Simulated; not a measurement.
System AlInAs₂ (space group P-4m2, No. 115); source of the atomic positions: the geometry relaxed with DFT PBE, scalar-relativistic, plane waves, PAW.

```yaml
crystal:
  lattice:
    - [4.20246, 0.00000, 0.00000]
    - [0.00000, 4.20246, 0.00000]
    - [0.00000, 0.00000, 5.95830]
  atoms:
    - { symbol: Al, position: [0.00000, 0.00000, 0.00000] }
    - { symbol: In, position: [0.50000, 0.50000, 0.50000] }
    - { symbol: As, position: [0.00000, 0.50000, 0.22813] }
    - { symbol: As, position: [0.50000, 0.00000, 0.77187] }
```

Bonds are taken as Al–As below 2.8 Å and As–In below 3 Å; no other contact counts. Atoms with one bond or none are removed and atoms with two bonds are replaced by edges, until no such atom is left.

What net does this leave?

The result is a uninodal 4-connected, three-periodic net: Al, In and As are 4-connected nodes. It is the dia net, known from diamond, zinc blende and cristobalite. It is a single net, without interpenetration.

```json
{"node": "Al, In and As", "links": "4", "point symbol": "6⁶", "coordination sequence": "4 12 24 42"}
```

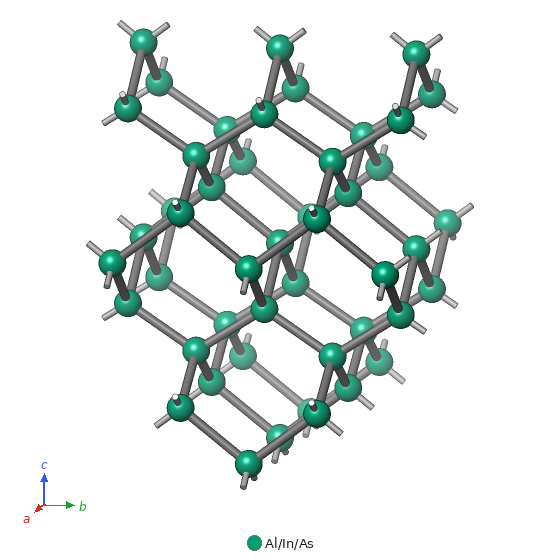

Nodes are coloured by topological kind. Edges to nodes outside the piece are drawn as stubs.

A run of the PBE cell relaxation behind this (4 atoms in its input) needed 29 s on 2 threads of Intel Xeon 6975P-C (Granite Rapids), with a peak memory of 0.53 GiB. The command was `dft run input.yaml --threads 2 --pin off --max-ram 5120MiB --backend cpu --events-out ev --progress --plain --runs-dir out`. The host was shared, and the program was a development build.
